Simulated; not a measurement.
System: wurtzite GaAs, space group P6_3mc, 4 atoms in the cell.

```xyz
4
Lattice="3.9936 0.0000 0.0000 -1.9968 3.4586 0.0000 0.0000 0.0000 6.5861" Properties=species:S:1:pos:R:3 pbc="T T T"
As    1.9968    1.1529    5.7564
As    0.0000    2.3057    2.4633
Ga    1.9968    1.1529    3.2929
Ga    0.0000    2.3057    6.5860
```

Level of theory: PBE, built-in PAW, spin-orbit coupling, no magnetisation, 6×6×3 k mesh, 420 eV cutoff, Fermi-Dirac smearing of 0.05 eV.

Predict the main features of the band structure. The path is Γ–M–K–Γ–A–L–H–A|L–M|K–H.

The material is gapped. The gap along this path is 0.36 eV and direct: both edges lie at Γ. The top valence band spans 3.0 eV and the lowest conduction band 2.6 eV. The direct gaps are 3.75 eV at H, 2.04 eV at A and 0.36 eV at Γ.

LDA, GGA and most meta-GGA functionals understate gaps. The usual form of GaAs is zincblende.

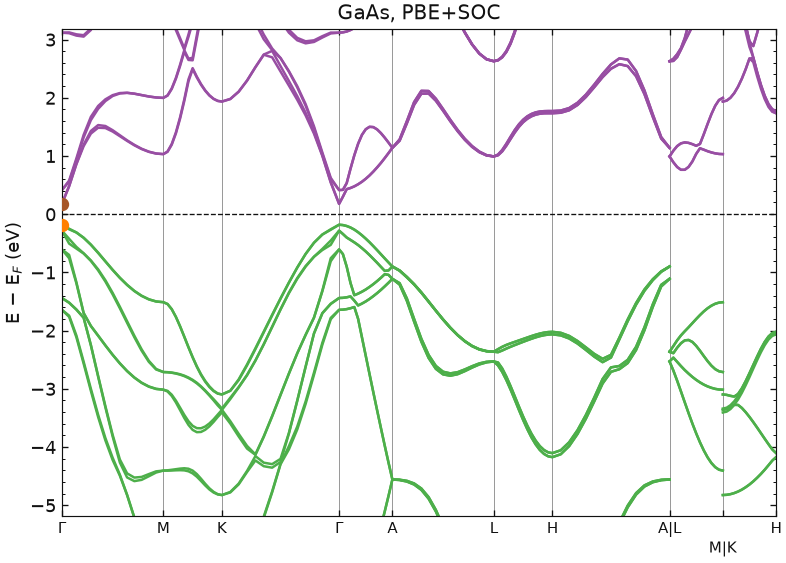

Band structure. Energies are counted from the Fermi level.

The PBE band structure with spin-orbit coupling behind this (4 atoms in its input) took 94 s of wall time on 2 threads of Intel Xeon at 2.5 GHz (Skylake/Cascade Lake), with a peak memory of 1.1 GiB. The host was shared with other jobs. The program was a development build.
